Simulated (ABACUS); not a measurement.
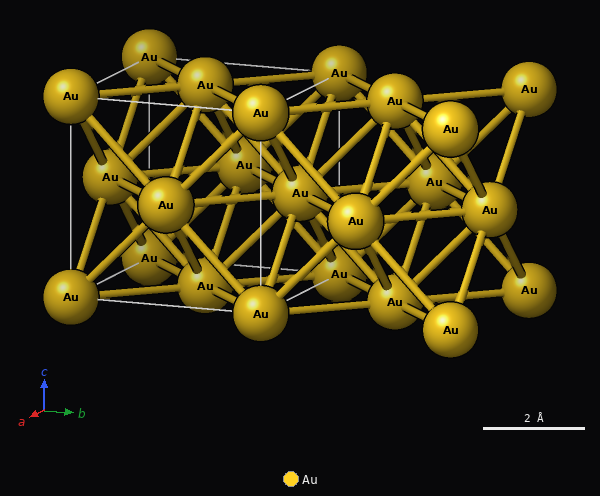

Fig. 1: The structure as given in the input (ball-and-stick view of the cell 4 times as large as that of the calculation, set on its symmetry axes, repeated 1 × 2 × 1, seen slightly off an axis). Near neighbours in the crystal (not all of them lie inside the picture): Au has 12 Au at 2.88 Å.

Au: geometry relaxation (part 1 of 2)

Au (1 atom in the cell), computed with Kohn-Sham DFT of a periodic cell, PBEsol, PseudoDojo NC SR 0.4.1 PBE standard, no spin polarisation (ABACUS 3.10.1).

The structure derives from an entry of the Crystallography Open Database.

**What the program printed**
```
ABACUS v3.10.1

               Atomic-orbital Based Ab-initio Computation at UStc

 ------------------------------------------------------------------------------------

 READING GENERAL INFORMATION
                           global_out_dir = OUT.Au/
                           global_in_card = INPUT
                               pseudo_dir = ./
                              orbital_dir =
                                    DSIZE = 4
                                    GSIZE = 1

 READING UNITCELL INFORMATION
                                    ntype = 1
                  lattice constant (Bohr) = 1.88973
              lattice constant (Angstrom) = 1

 READING ATOM TYPE 1
                               atom label = Au
                      L=0, number of zeta = 1
                      L=1, number of zeta = 1
                      L=2, number of zeta = 1
             number of atom for this type = 1

                        TOTAL ATOM NUMBER = 1
DIRECT COORDINATES
    atom                   x                   y                   z     mag                  vx                  vy                  vz
taud_Au1            0.0000000000        0.0000000000        0.0000000000  0.0000        0.0000000000        0.0000000000        0.0000000000

                          Volume (Bohr^3) = 113.742
                             Volume (A^3) = 16.8548

 Lattice vectors: (Cartesian coordinate: in unit of a_0)
                   +0              +2.035              +2.035
               +2.035                  +0              +2.035
               +2.035              +2.035                  +0
 Reciprocal vectors: (Cartesian coordinate: in unit of 2 pi/a_0)
              -0.2457             +0.2457             +0.2457
              +0.2457             -0.2457             +0.2457
              +0.2457             +0.2457             -0.2457
 The esolver type has been set to : ksdft_pw

                PAO radial cut off (Bohr) = 10

 Read in pseudopotential file is Au.upf
                     pseudopotential type = NC
          exchange-correlation functional = PBE
                 nonlocal core correction = 1
                        valence electrons = 19
                                     lmax = 3
                           number of zeta = 4
                     number of projectors = 7
                           L of projector = 0
                           L of projector = 0
                           L of projector = 1
                           L of projector = 1
                           L of projector = 2
                           L of projector = 2
                           L of projector = 3
 XC functional updated to : pbesol
          exchange-correlation functional = PBESOL
     initial pseudo atomic orbital number = 10

 SETUP THE ELECTRONS NUMBER
            electron number of element Au = 19
      total electron number of element Au = 19
            AUTOSET number of electrons:  = 19
                           occupied bands = 10
                                   NBANDS = 14
                                   NLOCAL = 9

%%%%%%%%%%%%%%%%%%%%%%%%%%%%%%%%%%%%%%%%%%%%%%%%%%%%%%%%%%%%%%%%%%%%%%%%%%%%%%%%%%%%%%%%%%%%%%%%%%%%%%%%%%
 Warning: the number of valence electrons in pseudopotential > 11 for Au: [Xe] 4f14 5d10 6s1
 Pseudopotentials with additional electrons can yield (more) accurate outcomes, but may be less efficient.
 If you're confident that your chosen pseudopotential is appropriate, you can safely ignore this warning.
%%%%%%%%%%%%%%%%%%%%%%%%%%%%%%%%%%%%%%%%%%%%%%%%%%%%%%%%%%%%%%%%%%%%%%%%%%%%%%%%%%%%%%%%%%%%%%%%%%%%%%%%%%

 SETUP THE PLANE WAVE BASIS
 energy cutoff for charge/potential (unit:Ry) = 304
            fft grid for charge/potential = [ 32, 32, 32 ]
                        fft grid division = [ 1, 1, 1 ]
        big fft grid for charge/potential = [ 32, 32, 32 ]
                                     nbxx = 32768
                                     nrxx = 32768

 SETUP PLANE WAVES FOR CHARGE/POTENTIAL
                    number of plane waves = 10081
                         number of sticks = 613

 PARALLEL PW FOR CHARGE/POTENTIAL
     PROC   COLUMNS(POT)             PW
        1            613          10081
 --------------- sum -------------------
        1            613          10081
                            number of |g| = 153
                                  max |g| = 27.2866
                                  min |g| = 0

----------- Double Check Mixing Parameters Begin ------------
mixing_type: broyden
mixing_beta: 0.7
mixing_gg0: 1
mixing_gg0_min: 0.1
mixing_ndim: 8
----------- Double Check Mixing Parameters End ------------

 LATTICE VECTORS: (CARTESIAN COORDINATE: IN UNIT OF A0)
                   +0              +2.035              +2.035
               +2.035                  +0              +2.035
               +2.035              +2.035                  +0
                       right hand lattice = 1
                                   NORM_A = 2.87792
                                   NORM_B = 2.87792
                                   NORM_C = 2.87792
                           ALPHA (DEGREE) = 60
                           BETA  (DEGREE) = 60
                           GAMMA (DEGREE) = 60

 The lattice vectors have been changed (STRU_SIMPLE.cif)

(for optimal symmetric configuration:)
                             BRAVAIS TYPE = 3
                     BRAVAIS LATTICE NAME = 03. Cubic F (face-centered)
                                    ibrav = 3
                                    IBRAV = 3
                                  BRAVAIS = FACE CENTERED CUBIC
                       LATTICE CONSTANT A = 4.07
Original cell was already a primitive cell.
                        ROTATION MATRICES = 48
              PURE POINT GROUP OPERATIONS = 48
                   SPACE GROUP OPERATIONS = 48
                              POINT GROUP = O_h
               POINT GROUP IN SPACE GROUP = O_h

 SETUP K-POINTS
                                    nspin = 1
                   Input type of k points = Monkhorst-Pack(Gamma)
                                   nkstot = 729
                       right hand lattice = 1
(for reciprocal lattice: )
                             BRAVAIS TYPE = 2
                     BRAVAIS LATTICE NAME = 02. Cubic I (body-centered)
                                    ibrav = 2
                       right hand lattice = 1
(for k-lattice: )
                             BRAVAIS TYPE = 2
                     BRAVAIS LATTICE NAME = 02. Cubic I (body-centered)
                                    ibrav = 2
                       right hand lattice = 1
                        ROTATION MATRICES = 48
                               nkstot_ibz = 35
K-POINTS REDUCTION ACCORDING TO SYMMETRY
     IBZ    DIRECT_X    DIRECT_Y    DIRECT_Z  WEIGHT  ibz2bz
       1  0.00000000  0.00000000  0.00000000  0.0014       0
       2  0.11111111  0.11111111  0.11111111  0.0110       1
       3  0.22222222  0.22222222  0.22222222  0.0110       2
       4  0.33333333  0.33333333  0.33333333  0.0110       3
       5  0.44444444  0.44444444  0.44444444  0.0110       4
       6  0.11111111  0.11111111  0.00000000  0.0082      10
       7  0.22222222  0.22222222  0.11111111  0.0329      11
       8  0.33333333  0.33333333  0.22222222  0.0329      12
       9  0.44444444  0.44444444  0.33333333  0.0329      13
      10 -0.44444444  0.44444444  0.44444444  0.0329      14
      11  0.44444444  0.33333333  0.33333333  0.0329      15
      12  0.22222222  0.22222222  0.33333333  0.0329      16
      13  0.22222222  0.11111111  0.11111111  0.0165      17
      14  0.22222222  0.22222222  0.00000000  0.0082      20
      15  0.33333333  0.11111111  0.33333333  0.0329      21
      16  0.44444444  0.44444444  0.22222222  0.0329      22
      17 -0.33333333  0.44444444  0.44444444  0.0329      23
      18 -0.44444444  0.33333333  0.33333333  0.0329      24
      19  0.44444444  0.22222222  0.22222222  0.0165      25
      20  0.33333333  0.33333333  0.00000000  0.0082      30
      21  0.44444444  0.44444444  0.11111111  0.0329      31
      22 -0.22222222  0.44444444  0.44444444  0.0329      32
      23 -0.33333333  0.33333333  0.33333333  0.0165      33
      24  0.44444444  0.44444444  0.00000000  0.0082      40
      25 -0.11111111  0.44444444  0.44444444  0.0165      41
      26  0.33333333  0.11111111  0.22222222  0.0329     102
      27  0.44444444  0.33333333  0.22222222  0.0658     103
      28 -0.44444444  0.44444444  0.33333333  0.0658     104
      29  0.44444444  0.33333333  0.11111111  0.0329     112
      30 -0.44444444  0.44444444  0.22222222  0.0658     113
[... 5 further k points ...]

                               nkstot now = 35
[... K-POINTS DIRECT COORDINATES: 35 rows ...]

           k-point number in this process = 9
       minimum distributed K point number = 8
[... stars of the k points ...]

[... K-POINTS CARTESIAN COORDINATES: 9 rows ...]

[... K-POINTS DIRECT COORDINATES: 9 rows ...]

 SETUP PLANE WAVES FOR WAVE FUNCTIONS
     energy cutoff for wavefunc (unit:Ry) = 76
              fft grid for wave functions = [ 32, 32, 32 ]
                    number of plane waves = 1471
                         number of sticks = 169

 PARALLEL PW FOR WAVE FUNCTIONS
     PROC   COLUMNS(POT)             PW
        1            169           1471
 --------------- sum -------------------
        1            169           1471

 SETUP NONLOCAL PSEUDOPOTENTIALS IN PLANE WAVE BASIS
 Au non-local projectors:
 projector 1 L=0
 projector 2 L=0
 projector 3 L=1
 projector 4 L=1
 projector 5 L=2
 projector 6 L=2
 projector 7 L=3
      TOTAL NUMBER OF NONLOCAL PROJECTORS = 25

 Init Non-Local PseudoPotential table :
 Init Non-Local-Pseudopotential done.

                                     npwx = 1290

 Make real space PAO into reciprocal space.
       max mesh points in Pseudopotential = 1001
     dq(describe PAO in reciprocal space) = 0.01
                                    max q = 1751

 number of pseudo atomic orbitals for Au is 4
WARNING: norm of atomic wavefunction # 4 of atomic type Au is 0.999951, renormalized

 -------------------------------------------
 STEP OF RELAXATION : 1
 -------------------------------------------
                                 init_chg = atomic

 PW ALGORITHM --------------- ION=   1  ELEC=   1--------------------------------
 Notice: Threshold on eigenvalues was too large.
 hsover_error=0.19 > DRHO=0.0812588
 Origin diag ethr = 0.01
 New diag ethr = 0.000427678

 Density error is 0.082336501423
                          Error Threshold = 0.00042767784889
----------------------------------------------------------
     Energy           Rydberg                 eV
----------------------------------------------------------
 E_KohnSham     -296.0028469768      -4027.3253431067
 E_Harris       -299.3944135478      -4073.4699736184
 E_Fermi        1.5622848425         21.2559757576
----------------------------------------------------------

 PW ALGORITHM --------------- ION=   1  ELEC=   2--------------------------------

 Density error is 0.0204003169767
                          Error Threshold = 0.00043335000749
----------------------------------------------------------
     Energy           Rydberg                 eV
----------------------------------------------------------
 E_KohnSham     -296.0263285715      -4027.6448265920
 E_Harris       -294.4009449379      -4005.5303477396
 E_Fermi        1.5227468058         20.7180331699
----------------------------------------------------------

 PW ALGORITHM --------------- ION=   1  ELEC=   3--------------------------------

 Density error is 0.000142338629367
                          Error Threshold = 0.000107370089351
----------------------------------------------------------
     Energy           Rydberg                 eV
----------------------------------------------------------
 E_KohnSham     -296.0309717084      -4027.7079997113
 E_Harris       -296.1196433655      -4028.9144394985
 E_Fermi        1.5274902024         20.7825703912
----------------------------------------------------------

 PW ALGORITHM --------------- ION=   1  ELEC=   4--------------------------------

 Density error is 2.06719746263e-06
                          Error Threshold = 7.4915068088e-07
----------------------------------------------------------
     Energy           Rydberg                 eV
----------------------------------------------------------
 E_KohnSham     -296.0309964516      -4027.7083363597
 E_Harris       -296.0392736274      -4027.8209531131
 E_Fermi        1.5266448410         20.7710686604
----------------------------------------------------------

 PW ALGORITHM --------------- ION=   1  ELEC=   5--------------------------------

 Density error is 1.27905494782e-06
                          Error Threshold = 1.08799866454e-08
----------------------------------------------------------
     Energy           Rydberg                 eV
----------------------------------------------------------
 E_KohnSham     -296.0309967602      -4027.7083405586
 E_Harris       -296.0210643654      -4027.5732033948
 E_Fermi        1.5265365638         20.7695954736
----------------------------------------------------------

 PW ALGORITHM --------------- ION=   1  ELEC=   6--------------------------------

 Density error is 1.30769506463e-09
                          Error Threshold = 6.73186814641e-09
----------------------------------------------------------
     Energy           Rydberg                 eV
----------------------------------------------------------
 E_KohnSham     -296.0309969894      -4027.7083436768
 E_KS(sigma->0) -296.0309781744      -4027.7080876854
 E_Harris       -296.0306679573      -4027.7038669660
 E_band         -14.9826046907       -203.8487946757
 E_one_elec     -80.5529144675       -1095.9786272643
 E_Hartree      51.4654121048        700.2228545437
 E_xc           -51.7444807193       -704.0197778343
 E_Ewald        -215.1989762774      -2927.9322811390
 E_entropy(-TS) -0.0000376300        -0.0005119828
 E_descf        0.0000000000         0.0000000000
 E_exx          0.0000000000         0.0000000000
 E_Fermi        1.5265676001         20.7700177438
----------------------------------------------------------

 charge density convergence is achieved
 final etot is -4027.7083437 eV
 EFERMI = 20.770017744 eV

 STATE ENERGY(eV) AND OCCUPATIONS    NSPIN == 1
[... levels at 9 further k points ...]

------------------------------------------------------------------------------------------
 TOTAL-FORCE (eV/Angstrom)
------------------------------------------------------------------------------------------
                       Au1         0.0000000000         0.0000000000         0.0000000000
------------------------------------------------------------------------------------------

----------------------------------------------------------------
 TOTAL-STRESS (KBAR)
----------------------------------------------------------------
        15.2216331950        -0.0000000000         0.0000000000
        -0.0000000000        15.2216331950         0.0000000000
        -0.0000000000         0.0000000000        15.2216331950
----------------------------------------------------------------
 TOTAL-PRESSURE: 15.221633 KBAR

 Largest gradient in force is 0.000000 eV/A.
 Threshold is 0.010000 eV/A.

 Largest gradient in stress is 15.221633 kbar.
 Threshold is 1.000000 kbar.
```

Launch command: `OMP_NUM_THREADS=1 mpirun -np 4 abacus > log`.
